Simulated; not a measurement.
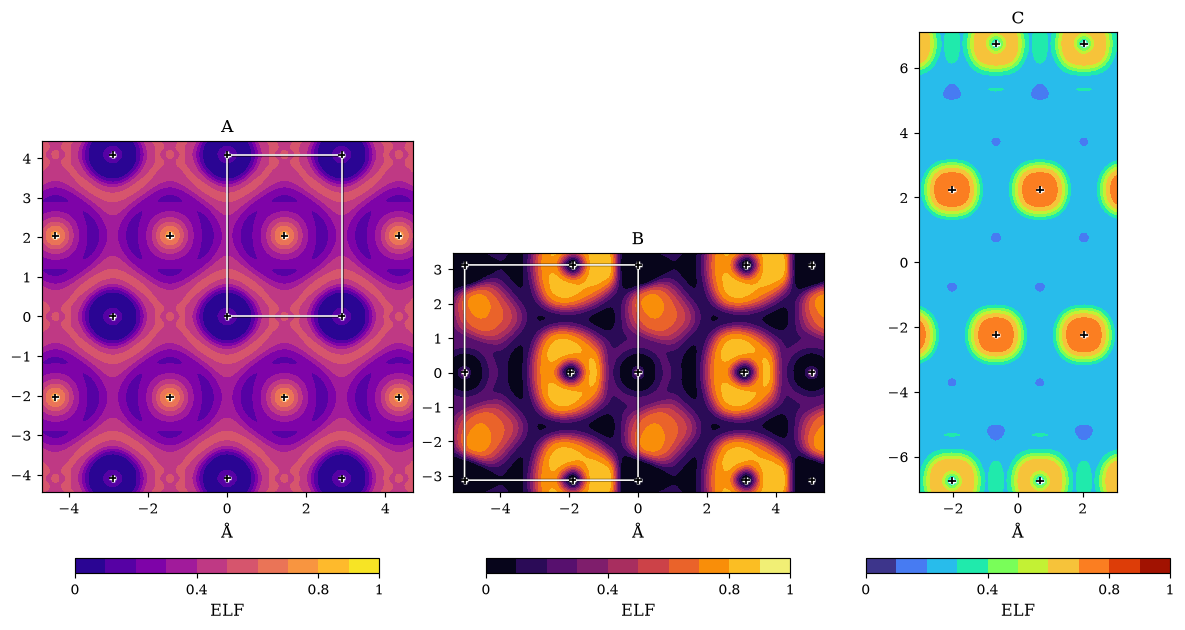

The ELF of 3 systems, each on a plane through atoms (crosses mark nuclei in the plane).

All numbers below come from an electronic-structure code, DFT PBE, scalar-relativistic, plane waves, PAW.

System 1: IrRh5, the (101) plane of the conventional cell. Space group P-3m1; computed without spin polarisation.

```xyz
6
Lattice="2.7133 0.0000 0.0000 -1.3566 2.3498 0.0000 0.0000 0.0000 13.2878" Properties=species:S:1:pos:R:3 pbc="T T T"
Ir    0.0000    0.0000    0.0000
Rh    0.0000    1.5665    2.2153
Rh    1.3567    0.7833    4.4369
Rh    0.0000    0.0000    6.6439
Rh    0.0000    1.5665    8.8509
Rh    1.3567    0.7833   11.0725
```

System 2: Al3GaN4, the (011) plane of the conventional cell. Space group Pm; a cell that goes back to a database of computed crystals (as listed there, or changed since), not necessarily the ambient phase; computed pressure about 5 GPa in this cell.

```
Al Ga N
1.0
     5.03769    0.00000    0.00000
     0.00000    3.12544    0.00000
    -0.00336    0.00000    5.41117
Al Ga N
3 1 4
Direct
  0.50010 0.50000 0.16728
  0.00076 0.50000 0.83496
  0.00089 0.00000 0.33158
  0.49971 0.00000 0.66616
  0.11014 0.00000 0.66630
  0.12259 0.50000 0.16717
  0.62590 0.50000 0.84128
  0.62351 0.00000 0.32526
```

System 3: AlNi, the (101̄) plane of the conventional cell. Space group Pm-3m; a cell that goes back to a database of computed crystals (as listed there, or changed since), not necessarily the ambient phase; computed without spin polarisation.

```yaml
crystal:
  lattice:
    - [2.89296, 0.00000, 0.00000]
    - [0.00000, 2.89296, 0.00000]
    - [0.00000, 0.00000, 2.89296]
  atoms:
    - { symbol: Al, position: [0.00000, 0.00000, 0.00000] }
    - { symbol: Ni, position: [0.50000, 0.50000, 0.50000] }
```

Question: Which map belongs to which system?

Answer: Panel A is system 3, AlNi: the plane holds Al and Ni. Al–Ni (2.51 Å): the ELF is about 0.40 at the midpoint. Panel B is system 2, Al3GaN4: the plane holds Al, Ga and N. Al–N (1.90 Å): the ELF peaks at about 0.90 in the valence shell of N, 0.7 Å from its nucleus, and is about 0.90 at the midpoint. Panel C is system 1, IrRh5: the plane holds Ir and Rh. Rh–Rh (2.71 Å): the ELF is about 0.25 at the midpoint (no shared electron pair shows on this line).

Wall times: PBE single point (8 atoms), 79 s; PBE cell relaxation (2 runs, 2 to 6 atoms), 22 s to 2.7 min each. They ran on 2 threads of Intel Xeon at 2.5 GHz (Skylake/Cascade Lake). Launch command: `dft run input.yaml --threads 2 --pin off --max-ram 5120MiB --backend cpu --events-out ev --progress --plain --runs-dir out`. The times give a sense of scale, and aren't a controlled comparison. The hosts were shared with other jobs. The program was a development build.
